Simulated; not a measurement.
# Single-point calculation of CaSn₃

The run: single-point calculation of CaSn₃ (Pm-3m, 4 atoms in the cell). Method and program: DFT r2SCAN, scalar-relativistic, plane waves, PAW; levels and slopes on a dense k mesh at the converged density, no spin polarisation.

The structure derives from an entry of the Crystallography Open Database.

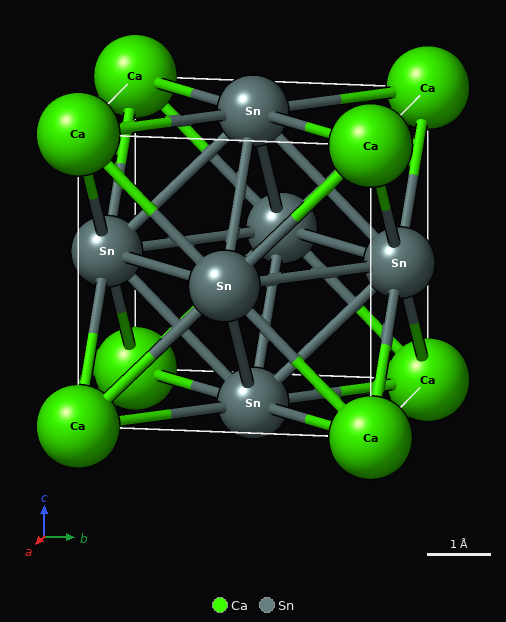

Fig. 1: The structure as given in the input (ball-and-stick view of the cell of the calculation, seen slightly off an axis).

### The input
```yaml
crystal:
  lattice:
    - [4.732, 0.0, 0.0]
    - [0.0, 4.732, 0.0]
    - [0.0, 0.0, 4.732]
  atoms:
    - { symbol: Ca, position: [0.0, 0.0, 0.0] }
    - { symbol: Sn, position: [0.0, 0.5, 0.5] }
    - { symbol: Sn, position: [0.5, 0.0, 0.5] }
    - { symbol: Sn, position: [0.5, 0.5, 0.0] }
basis:
  ecutwfc: 500
kpoints:
  mp_grid: { grid: [8, 8, 8] }
hamiltonian:
  xc: r2scan
scf:
  occupations: { method: gaussian, width: 0.05 }
output:
  forces: true
  eigenvalues: true
  eigenstates:
    nscf_kmesh: { grid: [26, 26, 26] }
    top_band: c6
    de_dk: true
    localisation: true
  stress: true
checkpoint:
  write: ck
  compress: false
  write_wavefunctions: false
  write_every: 100000
```

Command:
```bash
dft run input.yaml --threads 1 --pin off --max-ram 3072MiB --backend cpu --events-out ev --progress --plain --runs-dir out
```

### The program's output
```
Engine: dft, aarch64-unknown-linux-gnu
Pseudopotentials: kind: paw
Pseudopotential: Ca, paw, valence charge 10, recommended cutoff 500 eV (meta_gga), Ca.paw
Pseudopotential: Sn, paw, valence charge 14, recommended cutoff 500 eV (meta_gga), Sn.paw
Functional definition: r2SCAN
  parameter k0 = 0.174
  parameter k1 = 0.065
  parameter a1 = 4.9479
  exchange = r2scan_x(k0 = k0, k1 = k1, a1 = a1)
  correlation = r2scan_c
Crystal: 4 atoms, lattice volume = 105.958 Å³
Basis set: ecut = 500 eV, 2721 PW (Γ), exchange–correlation on 144×144×144 points (64 copies of the dense FFT grid, shifted against one another)
Bands: 32, of which v1, the nominal top of the filled ones, is band 26 counted from 1 (25 counted from 0)
Symmetry: 48 space group operations
Space group: Pm-3m (ITA 221), of the structure as read, at distance tolerance 4.7e-5 Å
k-points: 35 of 512
Non-local potential: Ca, projectors of the file, l = 0: 3, l = 1: 2, l = 2: 2
Non-local potential: Sn, projectors of the file, l = 0: 2, l = 1: 2, l = 2: 2, l = 3: 2
PAW form: soft (Blöchl's): semilocal exchange-correlation on the pseudo side does not see the compensation charge
PAW frozen core: Ca, regenerated for the run's functional (the file was generated under x = pbe(κ = 0.804, μ = 0.2195149727645171), c = pbe(β = 0.06672455060314922))
PAW frozen core: Sn, regenerated for the run's functional (the file was generated under x = pbe(κ = 0.804, μ = 0.2195149727645171), c = pbe(β = 0.06672455060314922))
PAW one-centre angular grid: Ca, 302 points (default); XC on 160 Gauss nodes
PAW one-centre angular grid: Sn, 590 points (default); XC on 249 of its mesh's 2787 points in the sphere
Initial density: superposition of atomic densities (neutral atoms: chi_scale 0, normalization atom), corrected by the library's trained network
Initial wavefunctions: pseudopotential atomic-orbital guess
Functional: x = r2scan, c = r2scan; τ floored in thin density (d = 2e-4 eV/Å³)
SCF iter   1: F=—  HF=-19938.938502 eV  |F-HF|=—  |Δ(HF+E_count)|=         —  Δρ=5.84e-3  dr2=5.24e-2  dr2_τ=5.13e-3  ethr=1.77e-3  ⟨swp⟩=9.7  Hψ=5765  notcnv=0  defer=2
preconditioner: auto → Kerker (q_TF=auto, 2.423 Å⁻¹)  [metal: Δε(μ)=0.047 eV  Ē_g=20.022 eV  σ=0.050 eV  W_gap=0.46  n_scr=26 (ndim 8)  ℏωp=25.5 eV  f_vac=0.000  D(μ)=1.82/eV (n_scr^D=6)]
SCF iter   2: F=—  HF=-19939.015976 eV  |F-HF|=—  |Δ(HF+E_count)|=   7.75e-2  Δρ=3.60e-3  dr2=2.75e-2  dr2_τ=1.70e-4  ethr=1.01e-4  ⟨swp⟩=2.3  Hψ=2442  notcnv=0  defer=54
preconditioner: auto → Resta (q_TF=auto, 2.423 Å⁻¹)  ε∞=2.6  [insulator: Δε(μ)=0.081 eV  Ē_g=19.964 eV  σ=0.050 eV  W_gap=0.54  n_scr=26 (ndim 8)  ℏωp=25.5 eV  f_vac=0.000  D(μ)=2.15/eV (n_scr^D=18)  ε∞_Penn≈2.6]
SCF iter   3: F=—  HF=-19939.011732 eV  |F-HF|=—  |Δ(HF+E_count)|=   4.24e-3  Δρ=6.90e-4  dr2=4.49e-4  dr2_τ=1.42e-4  ethr=5.30e-5  ⟨swp⟩=2.5  Hψ=2128  notcnv=0  defer=54
SCF iter   4: F=—  HF=-19939.012034 eV  |F-HF|=—  |Δ(HF+E_count)|=   3.01e-4  Δρ=1.99e-4  dr2=5.73e-5  dr2_τ=2.59e-6  ethr=8.63e-7  ⟨swp⟩=2.0  Hψ=1958  notcnv=0  defer=54
SCF iter   5: F=—  HF=-19939.012067 eV  |F-HF|=—  |Δ(HF+E_count)|=   3.31e-5  Δρ=6.89e-5  dr2=6.81e-6  dr2_τ=1.45e-7  ethr=1.10e-7  ⟨swp⟩=3.0  Hψ=1983  notcnv=0  defer=54
SCF iter   6: F=—  HF=-19939.012070 eV  |F-HF|=—  |Δ(HF+E_count)|=   2.90e-6  Δρ=1.43e-5  dr2=2.86e-7  dr2_τ=9.13e-9  ethr=1.31e-8  ⟨swp⟩=2.0  Hψ=1939  notcnv=0  defer=54
SCF iter   7: F=—  HF=-19939.012072 eV  |F-HF|=—  |Δ(HF+E_count)|=   2.01e-6  Δρ=2.59e-6  dr2=1.12e-8  dr2_τ=3.26e-10  ethr=5.50e-10  ⟨swp⟩=2.1  Hψ=1988  notcnv=0  defer=52
SCF iter   8: F=—  HF=-19939.012072 eV  |F-HF|=—  |Δ(HF+E_count)|=   8.77e-9  Δρ=3.55e-7  dr2=1.76e-10  dr2_τ=3.05e-12  ethr=2.16e-11  ⟨swp⟩=2.0  Hψ=1941  notcnv=0  defer=52
SCF iter   9: F=—  HF=-19939.012072 eV  |F-HF|=—  |Δ(HF+E_count)|=  2.44e-10  Δρ=1.17e-7  dr2=1.99e-11  dr2_τ=3.39e-13  ethr=1.00e-12  ⟨swp⟩=2.0  Hψ=1300  notcnv=0  defer=52
SCF iter  10: F=-19939.012072 eV  HF=-19939.012072 eV  |F-HF|=1.09e-11  |Δ(HF+E_count)|=  2.18e-11  Δρ=1.51e-8  dr2=2.89e-13  dr2_τ=8.44e-15  ethr=1.00e-12  ⟨swp⟩=11.8  Hψ=5488  notcnv=0
SCF 1 converged in 10 iterations: F = -19939.012072 eV  dr2 = 2.89e-13
  greatest PAW one-centre occupation: 0.994 electrons in one spin orbital (limit 2), on the Ca atom at site 0 (counted from 0), in its partial waves of l = 0
```

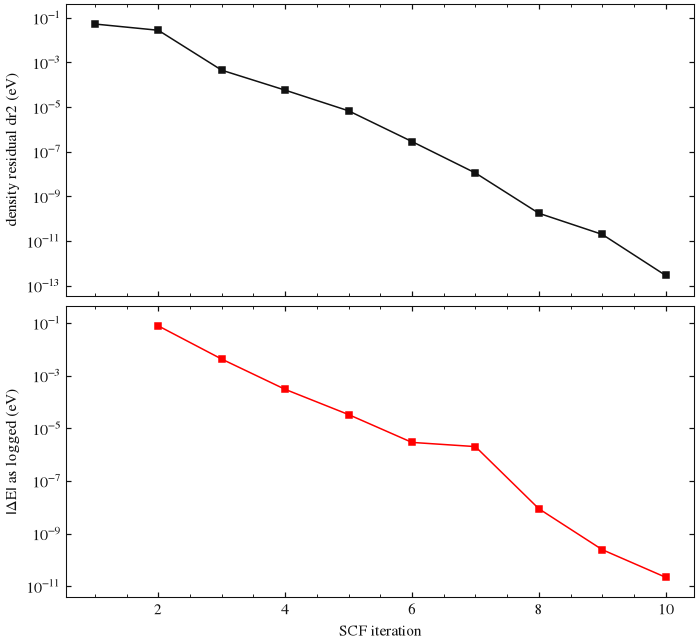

Fig. 2: Convergence of the self-consistent field: density residual dr2 and size of the energy change against the SCF iteration. The residual falls at every step.

```
NSCF: frozen V_eff on 560 k-points
SCF converged after 10 iterations
Free energy (F): -19939.012072 eV
Harris-Foulkes:  -19939.012072 eV  (|F-HF|=1.09e-11)
Internal energy: -19939.009375 eV  (E = F + TS)
E sigma→0 (E₀):  -19939.010723 eV
Entropy (-TS):   -0.002697 eV (-0.674 meV/atom)
Fermi energy:    10.535233 eV
--- Per-component energies (eV) ---
  E_band       = -400.876064
  E_kinetic    = 838.242033
  E_local      = -3193.684345  (includes V_loc(G=0)·N_el)
  E_nonlocal   = -35.771488
  E_hartree    = 1809.159199
  E_xc         = -1261.990678
  E_vxc        = -509.461190  (∫ρ·V_xc dr)
  E_paw        = -13340.039171  (= ΣΔE_a)
  E_vpaw       = -1150.482262  (= ΣTr[D̂ρ^β])
  E_aug_tail   = -0.000005  (compensation charges beyond the density's cutoff)
  E_vtau       = 31.962814  (kinetic-family band-sum trace: ∫τ·v_τ [+ j·A + Jᵃ·Aᵃ] dr)
  E_ewald      = -4756.910215
  E_core_change = 1.985294  (= ΣΔE_core)
  E_smearing   = -0.002697  (= −TS)
  E_closure    = -0.000000  (closes the sum)
  Σ components = -19939.012072   (vs F -19939.012072, Δ=0.00e0)
--- Forces (eV/Å), atoms counted from 1 ---
  atom   1  Ca    -0.00000000    -0.00000000     0.00000000
  atom   2  Sn     0.00000000    -0.00000000    -0.00000000
  atom   3  Sn     0.00000000    -0.00000000    -0.00000000
  atom   4  Sn     0.00000000     0.00000000     0.00000000
  max |Σ_I F_I| component: 6.69e-29 eV/Å
--- Stress (GPa, compression-positive) ---
        0.199198       0.000000       0.000000
       -0.000000       0.199198       0.000000
       -0.000000       0.000000       0.199198
  P = ⅓ Tr σ = 0.1992 GPa (1.992 kbar)
--- Band table (eV; the first three rows and the last of 35) ---
  k-point 0: bands = ["-32.4439", "-12.6093", "-12.6093", "-12.6093", "-11.6674", "-11.6674", "-11.6674", "-11.6601", "-11.5483", "-11.5483", "-11.5011", "-11.5011", "-11.5011", "-11.4965", "-11.4965", "-11.3984", "-11.3984", "-11.3984", "-11.3909", "-0.4296", "5.5406", "5.5406", "7.4825", "7.4825", "7.4825", "12.6939", "12.7805", "12.7805", "12.7805", "13.4673", "13.4673", "13.4673"]
  k-point 1: bands = ["-32.4438", "-12.6139", "-12.6117", "-12.6117", "-11.6661", "-11.6574", "-11.6574", "-11.6531", "-11.5470", "-11.5428", "-11.5025", "-11.5009", "-11.4988", "-11.4988", "-11.4964", "-11.4088", "-11.4088", "-11.3984", "-11.3958", "-0.3183", "4.8218", "5.6089", "7.5673", "7.5673", "8.1613", "11.8403", "12.1040", "12.1040", "13.0417", "13.4953", "13.9375", "14.2343"]
  k-point 2: bands = ["-32.4437", "-12.6249", "-12.6174", "-12.6174", "-11.6628", "-11.6339", "-11.6290", "-11.6290", "-11.5439", "-11.5278", "-11.5136", "-11.5057", "-11.4960", "-11.4935", "-11.4935", "-11.4377", "-11.4377", "-11.4092", "-11.3984", "0.0087", "3.6585", "5.7941", "7.8021", "7.8021", "9.2289", "10.6919", "11.2831", "11.2831", "13.5568", "13.5663", "13.8807", "14.5901"]
  k-point 34: bands = ["-32.4428", "-12.6205", "-12.6205", "-12.6205", "-11.6085", "-11.6085", "-11.6085", "-11.5789", "-11.5782", "-11.5782", "-11.5782", "-11.5086", "-11.5086", "-11.5086", "-11.4783", "-11.4783", "-11.4029", "-11.4029", "-11.4029", "3.3918", "3.3918", "3.3918", "5.6174", "6.8601", "6.8601", "6.8601", "12.1465", "14.5935", "14.5935", "15.0911", "15.0911", "15.0911"]
--- Fermi surface from the table of eigenstates, both spin states counted (twice the sheets' area in a run without spin) ---
  How far the three rows differ hints at the mesh's error and does not bound it.
  reading                E - E_F (eV)   area (Å⁻²)  resistivity times mean free path along x, y, z (Ω·m²), under one mean free path over the surface
  by tetrahedra                0.0916       11.784  2.5944e-15  2.5944e-15  2.5944e-15
  by the states' slopes        0.0907       16.292  1.8765e-15  1.8765e-15  1.8765e-15
  on every second point        0.1326        9.019  3.3896e-15  3.3896e-15  3.3896e-15
```

### Results in brief

- outcome: converged
- space group (tolerance 0.01 Å): Pm-3m (221)
- electrons treated: 52
- free energy: −19939.0121 eV
- Fermi energy: 10.535 eV
- pressure: 0.20 GPa
- largest force (length of the vector): under 0.001 eV/Å
- hardware: 1 thread of Arm Neoverse V2, 24 GiB of memory available, shared host
- wall time: 2.5 min
- peak memory: 1.3 GiB
